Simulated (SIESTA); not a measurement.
# A series of single points on TlBiSe2

System: TlBiSe2 (4 atoms in the cell).
Method: Kohn-Sham DFT of a periodic cell, LDA, PseudoDojo 0.4 standard, converted to PSML, no spin polarisation (SIESTA 5.4.2).

The 7 runs differ only in the geometry, by an even scaling of the cell at fixed fractional positions. The structure derives from a Materials Project entry.

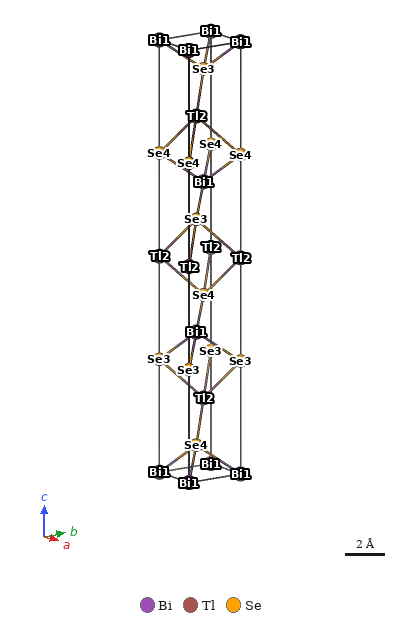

Figure 1. The structure of run 4 (ball-and-stick view of the cell 3 times as large as that of the calculation, set on its symmetry axes, seen slightly off an axis; atoms are numbered from 1 in the order of the input). An atom can appear more than once, as a periodic image.

## Input of run 4
```
SystemName                      TlBiSe2
SystemLabel                     TlBiSe2
NumberOfSpecies                 3
NumberOfAtoms                   4
%block ChemicalSpeciesLabel
  1  83 Bi
  2  81 Tl
  3  34 Se
%endblock ChemicalSpeciesLabel

LatticeConstant                 1.0 Ang
%block LatticeVectors
     2.1411642013     1.2362017280     7.5849806900
    -2.1411642013     1.2362017280     7.5849806900
     0.0000000000    -2.4724034560     7.5849806900
%endblock LatticeVectors
AtomicCoordinatesFormat         Fractional
%block AtomicCoordinatesAndAtomicSpecies
     0.0000000000     0.0000000000     0.0000000000  1  Bi
     0.5000000000     0.5000000000     0.5000000000  2  Tl
     0.2611963700     0.2611963700     0.2611963700  3  Se
     0.7388036300     0.7388036300     0.7388036300  3  Se
%endblock AtomicCoordinatesAndAtomicSpecies

%block kgrid.MonkhorstPack
    7   0   0  0.0
    0   7   0  0.0
    0   0   7  0.0
%endblock kgrid.MonkhorstPack
XC.Functional                   LDA
XC.Authors                      PW92
PAO.BasisSize                   DZP
PAO.EnergyShift                 0.003 Ry
Mesh.Cutoff                     500 Ry
OccupationFunction              FD
ElectronicTemperature           0.05 eV
MaxSCFIterations                120
SCF.MustConverge                false
SCF.Mixer.Method                Pulay
SCF.Mixer.Weight                0.25
SCF.Mixer.History               8
SCF.DM.Tolerance                5.0e-05
SCF.H.Tolerance                 1.0e-03 eV
WriteForces                     true
Charge.Mulliken                 end
%block PAO.Basis
  Bi 4
  n=6 0 2
    5.772 0.000
  n=6 1 2
    8.049 0.000
  n=5 2 2
    3.889 0.000
  n=6 2 1
    8.049
  Tl 4
  n=6 0 2
    6.602 0.000
  n=6 1 2
    9.500 0.000
  n=5 2 2
    4.511 0.000
  n=6 2 1
    9.500
  Se 4
  n=4 0 2
    5.129 0.000
  n=4 1 2
    6.695 0.000
  n=3 2 2
    2.657 0.000
  n=4 2 1
    6.695
%endblock PAO.Basis
```

Command:
```bash
siesta TlBiSe2.fdf > TlBiSe2.out 2>&1
```

Lattice vectors (Å) and fractional positions of run 4:
```
   2.141164    1.236202    7.584981
  -2.141164    1.236202    7.584981
   0.000000   -2.472403    7.584981
Bi  0.000000  0.000000  0.000000
Tl  0.500000  0.500000  0.500000
Se  0.261196  0.261196  0.261196
Se  0.738804  0.738804  0.738804
```

Run 6 differs from it as follows:
```diff
-     2.1411642013     1.2362017280     7.5849806900
-    -2.1411642013     1.2362017280     7.5849806900
-     0.0000000000    -2.4724034560     7.5849806900
+     2.1693406457     1.2524694057     7.6847945139
+    -2.1693406457     1.2524694057     7.6847945139
+     0.0000000000    -2.5049388115     7.6847945139
```

## Results, with one run withheld

| run | volume per atom (Å³) | free energy per atom, from the lowest run given (meV) | pressure (GPa) | gap on the mesh (eV) |
| --- | --- | --- | --- | --- |
| 1 | 28.308 | 2.63 | 1.33 | 0.03 |
| 2 | 28.911 | 0.00 | 0.11 | 0.08 |
| 3 | 29.513 | 1.69 | −0.98 | 0.13 |
| 4 | 30.115 | 7.24 | −1.94 | 0.17 |
| 5 | 30.717 | 16.22 | −2.81 | 0.21 |
| 6 | 31.320 | ? | ? | ? |
| 7 | 31.922 | 42.98 | −4.25 | 0.28 |

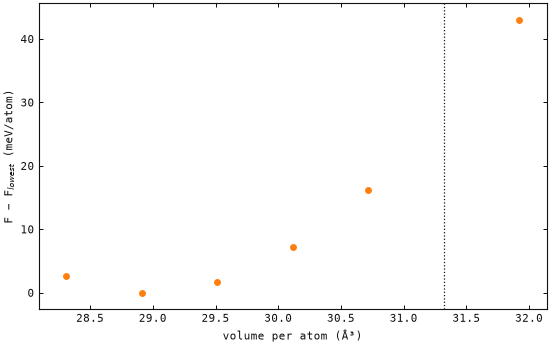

Figure 2. Free energy per atom of the runs given; the dotted line marks run 6.

Fit the runs given and predict run 6.

A cubic polynomial in V^(−2/3) (the Birch–Murnaghan form), fitted to the 6 runs given, misses them by at most 0.01 meV per atom. With x = V^(−2/3) − 0.10386 Å⁻², it reads F = 4.6113 − 4257.8 x + 9.7137e+05 x² + 3.0757e+06 x³ (meV per atom). At run 6 it gives 28.25 meV per atom, and the run itself gives 28.25. The slope of the fit gives a pressure −dF/dV of −3.57 GPa there, and the run prints −3.57 GPa. The fit has its minimum at 28.964 Å³ per atom, where V d²F/dV² gives 54.8 GPa. Cell shape and fractional positions are held, so this is the stiffness under even scaling; the relaxed bulk modulus wasn't computed. The gap on the mesh goes, without turning, from 0.03 eV in run 1 to 0.28 eV in run 7; run 6 has 0.24 eV. These are gaps of this functional on this mesh, which can miss the band edges; they aren't the measured gap.

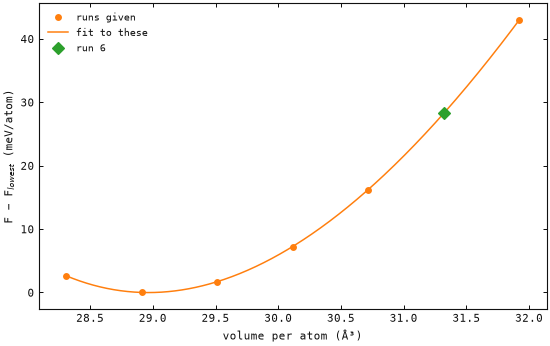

Figure 3. The fit and the withheld run.

## Some lines of the output (run 6)
```
[...]
outcell: Cell volume (Ang**3)        :    125.2790
stepf: Fermi-Dirac step function
siesta: Etot    =    -10473.925170
siesta: FreeEng =    -10473.925177
        iscf     Eharris(eV)        E_KS(eV)     FreeEng(eV)     dDmax    Ef(eV) dHmax(eV)
siesta: E_KS(eV) =           -10475.1117
siesta: E_KS - E_eggbox =    -10475.1117
siesta: Etot    =    -10475.111704
siesta: FreeEng =    -10475.111914
siesta:         Fermi =      -4.774643
siesta: Cell volume =        125.279032 Ang**3
    Orbital volume contribution        =           4.502191 eV
```

Notes: Points of doubt noted for this run: mulliken charges of long orbitals. Spin–orbit coupling is left out, which matters for Bi and Tl. With a small basis of atomic orbitals these values can differ much from converged plane-wave results.

Time and hardware: 7 timed runs behind this (LDA single point; inputs of 4 atoms) needed 3.2 to 3.7 min of wall time each (median 3.6 min), on one thread of Arm Neoverse V2. Launch command of the longest: `siesta < TlBiSe2.fdf > TlBiSe2.out 2>&1`. The hosts were shared with other jobs.
